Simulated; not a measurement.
## Electronic structure of Al₃Cu in real space

```
CELL_PARAMETERS angstrom
0.00000 0.00000 3.58504
3.98980 0.00000 0.00000
0.00000 3.98980 0.00000
ATOMIC_POSITIONS crystal
Al 0.50000 0.00000 0.45624
Al 0.50000 0.50000 0.00000
Al 0.00000 0.50000 0.54376
Cu 0.00000 0.00000 0.00000
```

Space group Pmm2; a point of a scan over the structure, not its minimum; a structure from a database of computed crystals, not necessarily the ambient phase; changed on purpose from its base cell (mode 8 frozen in at -0.169 Å, strain +e along z and -e/2 along x and y -0.0700); not relaxed (largest force 0.9 eV/Å); computed pressure about 2 GPa in this cell; computed without spin polarisation; PAW files of the earlier set (soft_1).

Method: DFT LDA, scalar-relativistic, plane waves, PAW.

In a PAW calculation such maps are meaningful between the atoms, not at the nuclei.

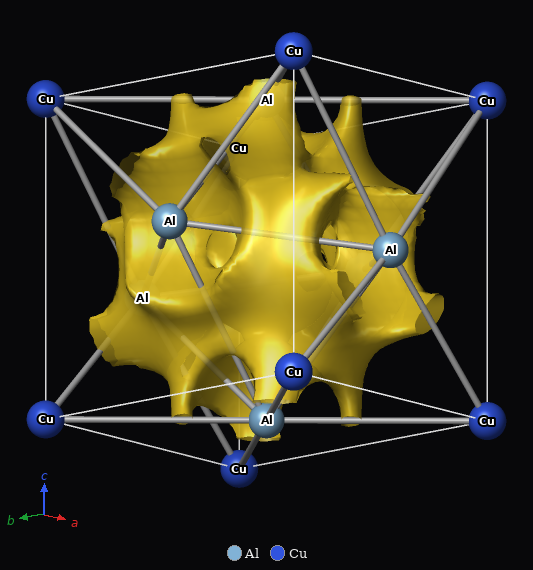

Figure 1. Isosurface of the electron localisation function at 0.55 (yellow), seen at an oblique angle. Only the valence region is drawn (cores and ρ < 0.01 e/Å³ removed). Sticks mark near contacts.

### Describe the localisation domains.

The ELF exceeds this value in one network that runs through the whole crystal, counted in one cell of 4 atoms. Any copies at cell faces, edges or corners count once. Profiles from the grid: Al–Cu (2.55 Å): the ELF peaks at about 0.60 between the atoms. Al–Al (2.55 Å): the ELF peaks at about 0.75 between the atoms.

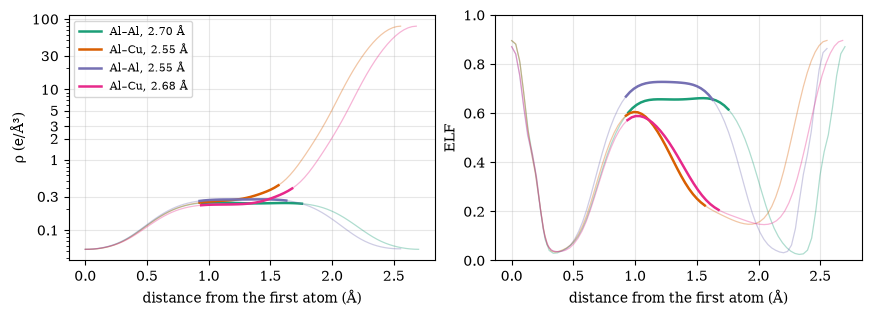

Figure 2. Valence pseudo-density and electron localisation function along straight lines between neighbouring atoms. Thin, pale parts lie inside the atomic spheres.

### What can be read from the curves?

Al–Al (2.70 Å): ρ is about 0.24 e/Å³ halfway; the ELF peaks at about 0.65 between the atoms.
Al–Cu (2.55 Å): the density is about 0.28 e/Å³ at the midpoint; the ELF peaks at about 0.60 between the atoms.
Al–Al (2.55 Å): the density is about 0.27 e/Å³ at the midpoint; the ELF peaks at about 0.75 between the atoms.
Al–Cu (2.68 Å): the density is about 0.24 e/Å³ at the midpoint; the ELF is about 0.45 at the midpoint.

### Metal or insulator at this level of theory?

It has no gap at the Fermi level at this level of theory.

Cost: the LDA single point behind this (4 atoms in its input) needed 40 s on 2 threads of Arm Neoverse N1, with a peak memory of 0.56 GiB. The command was `dft run input.yaml --threads 2 --pin off --max-ram 4096MiB --backend cpu --events-out ev --progress --plain --runs-dir out`. The host was shared, so the time is rough. The program was a development build.
